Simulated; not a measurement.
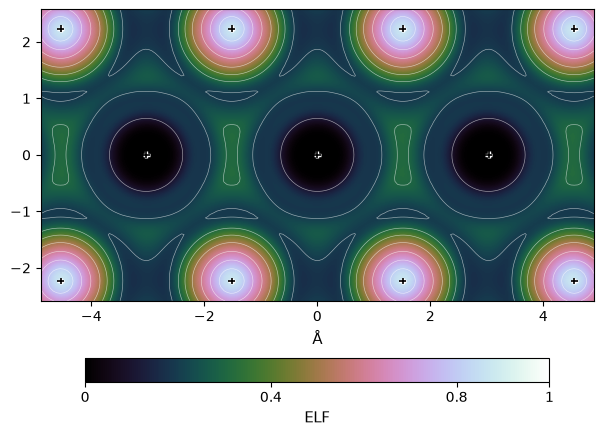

The electron localisation function on a plane through atoms (crosses mark nuclei in the plane).

Theory: DFT r2SCAN, scalar-relativistic, plane waves, PAW.

Candidates:
A. ZnAg, a = 3.16 Å, b = 3.16 Å, c = 3.03 Å, α = 90.00°, β = 90.00°, γ = 90.00°. Space group P4/mmm; changed on purpose from its base cell (strain -0.0400 x Voigt [0, 1, 0, 0, 0, 0], atoms carried along); computed pressure about 3 GPa in this cell; computed without spin polarisation.
B. Nb, a = 2.99 Å, b = 2.99 Å, c = 3.91 Å, α = 90.00°, β = 90.00°, γ = 90.00°. Space group I4/mmm; changed on purpose from its base cell (strain -0.0750 x Voigt [1, 0, 0, 0, 0, 0], atoms carried along); computed pressure about 11 GPa in this cell; computed without spin polarisation.

**Which system is this?**

Candidate A: ZnAg on the (11̄0) plane of the conventional cell, which holds Zn and Ag. Zn–Ag (2.70 Å): the ELF is about 0.20 at the midpoint; no shared electron pair shows on this line. Ag–Ag (3.03 Å): the ELF is about 0.20 at the midpoint (no shared electron pair shows on this line).

Run times: of two timed runs behind this (r2SCAN single point), the shorter needed 16 s of wall time and the longer 33 s, on one thread of Arm Neoverse V2. Launch command: `dft run input.yaml --threads 1 --pin off --max-ram 2560MiB --backend cpu --events-out ev --progress --plain --runs-dir out`. The hosts were shared with other jobs. The program was a development build.
